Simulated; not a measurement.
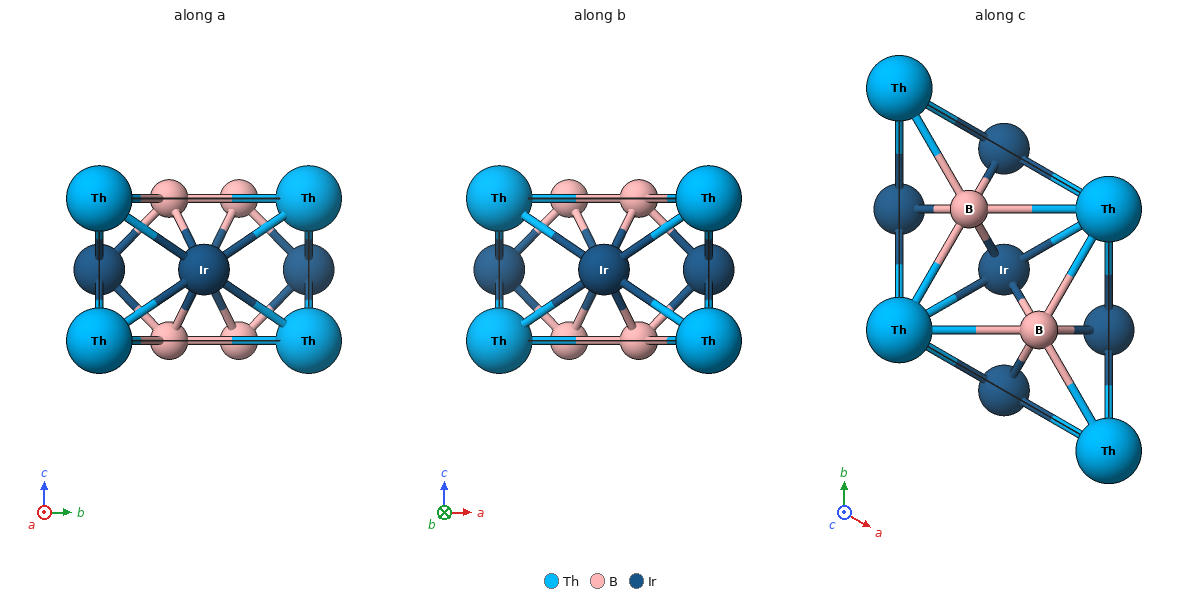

The figure gives a ball-and-stick picture of the atoms, viewed along the a axis, along the b axis and along the c axis. The conventional unit cell is drawn as a box.

Size of the cell: a = 5.49 Å, b = 5.49 Å, c = 3.23 Å, α = 90.00°, β = 90.00°, γ = 120.00°.

Sticks mark B–Ir up to 2.85 Å, B–Th up to 3.77 Å, Ir–Th up to 3.65 Å (cut-off distances).

The composition is ThB₂Ir₃.

> What is the Hermann-Mauguin symbol of the space group?

P6/mmm (No. 191), with Th on 1a, B on 2c and Ir on 3g.

> Structure type?

CeCo₃B₂ type.

> What is the topology of the bonding, in broad terms?

The bonds build a three-dimensional framework.

The structure comes from a structure as deposited in the Crystallography Open Database. It was relaxed at fixed volume with DFT PBE, scalar-relativistic, plane waves, PAW.

Timing: the PBE fixed-volume relaxation behind this (6 atoms in its input) took 8.6 s of wall time on 4 threads of Arm Neoverse V2, with a peak memory of 0.51 GiB. The host was shared with other jobs. The program was a development build.
